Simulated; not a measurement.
# BaCoS₂: what the fields show

```yaml
crystal:
  lattice:
    - [4.63676, 0.00000, 0.00000]
    - [0.00000, 4.63676, 0.00000]
    - [0.00000, 0.00000, 9.07660]
  atoms:
    - { symbol: Ba, position: [0.00000, 0.00000, 0.69750] }
    - { symbol: Ba, position: [0.50000, 0.50000, 0.30250] }
    - { symbol: Co, position: [0.00000, 0.00000, 0.09330] }
    - { symbol: Co, position: [0.50000, 0.50000, 0.90670] }
    - { symbol: S, position: [0.00000, 0.00000, 0.34880] }
    - { symbol: S, position: [0.50000, 0.50000, 0.65120] }
    - { symbol: S, position: [0.50000, 0.00000, 0.00000] }
    - { symbol: S, position: [0.00000, 0.50000, 0.00000] }
```

Space group P4/nmm; computed pressure about −3 GPa in this cell; spin-polarised.

All numbers below come from DFT, PAW plane waves, r2SCAN.

Core electrons are frozen (PAW), and the valence fields are smoothed inside the atomic spheres.

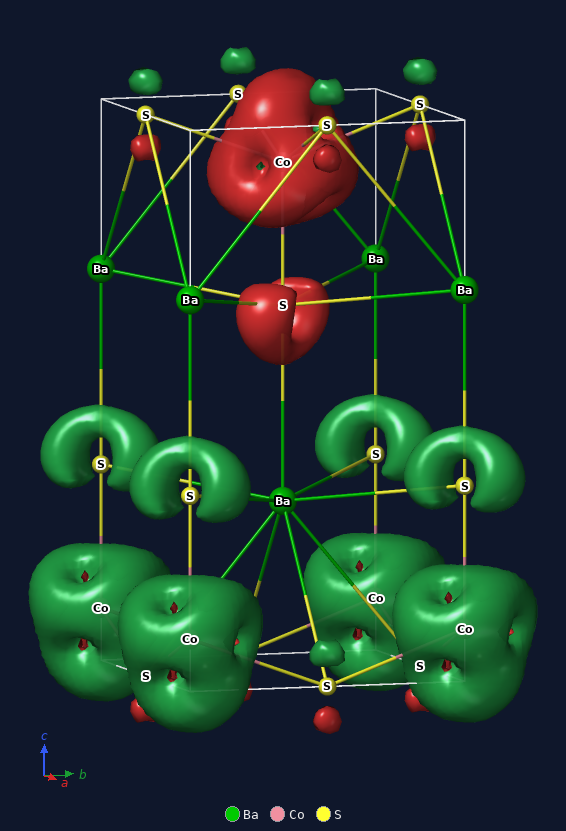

Figure 1. Isosurfaces of the spin density (up minus down) at +0.02 (green) and −0.02 e/Å³ (red), seen slightly off an axis. Sticks mark near contacts.

**Describe the spin distribution.**

The spin density sits on Co: +2.3 μB and −2.3 μB in one cell of 8 atoms, with smaller moments on S (±0.06 μB): antiferromagnetic in this solution, which needn't be the ground state, with every nearest magnetic neighbour opposed. The cell of the calculation (8 atoms) carries 0.0 μB of net spin moment.

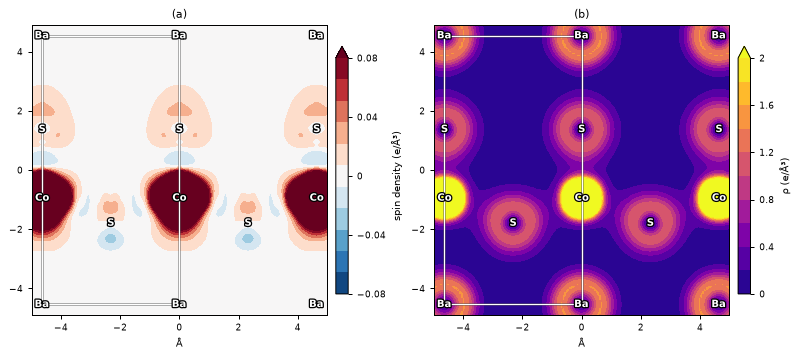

Figure 2. (a) spin density; (b) valence pseudo-density on the (010) plane of the cell of the magnetic structure.

**What do the fields say about this system?**

- Atoms in the plane: Ba, Co and S.
- Co–S (2.32 Å): ρ at the midpoint is about 0.5 e/Å³.
- Ba–S (3.17 Å): the density is about 0.14 e/Å³ at the midpoint.
- Co–S (2.47 Å): the density is about 0.4 e/Å³ at the midpoint.
- Ba–S (3.59 Å): ρ is about 0.07 e/Å³ halfway.
- Between the atoms the lowest density in this plane is 0.01 e/Å³.

**Does the calculation give a band gap?**

It is gapless in this calculation (a metal or semimetal); semilocal functionals without U, or without the true magnetic order, often close the gap of such compounds.

**Which way does charge flow, and how much by Bader's partition?**

Electrons move from Ba and Co towards S. Bader charges: Ba +1.51, Co +0.87 and S −1.31 to −1.07 e.

The run behind this (8 atoms in its input) took 5.6 min on one thread of Intel Xeon Platinum 8375C (Ice Lake). Launch command: `dft run input.yaml --threads 1 --pin off --max-ram 2560MiB --backend cpu --events-out ev --progress --plain --runs-dir out`. The host was shared with other jobs. The program was a development build.
